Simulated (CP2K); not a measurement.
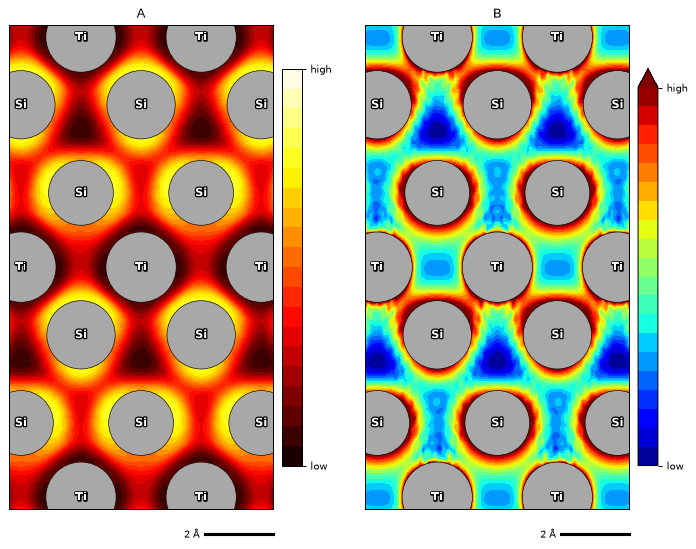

TiSi2: 2 fields on the (001) plane of the conventional cell, with unlabelled colour scales. Grey discs cover the atomic cores.

Space group Cmcm; a cell that goes back to a database of computed crystals (as listed there, or changed since), not necessarily the ambient phase; not relaxed (largest force 0.3 eV/Å).

Theory: Kohn-Sham DFT of a periodic cell, PBEsol, GTH-PBE with UZH-TZVP basis in CP2K 2026.2.

Question: The panels show electron localisation function and valence pseudo-density in some order. Assign them.

Answer: Panel A: electron localisation function. Panel B: valence pseudo-density. From the grid: Ti–Si (2.66 Å): ρ is about 0.3 e/Å³ halfway; the ELF peaks at about 0.80 in the valence shell of Si, 0.9 Å from its nucleus, and is about 0.45 at the midpoint.

The PBEsol single point behind this (6 atoms in its input) took 1.7 min of wall time on 3 MPI ranks of Arm Neoverse V1. The command was `OMP_NUM_THREADS=1 mpirun -n 3 cp2k.psmp -i tisi2_scf.inp -o tisi2_scf.out`. The host was shared with other jobs.
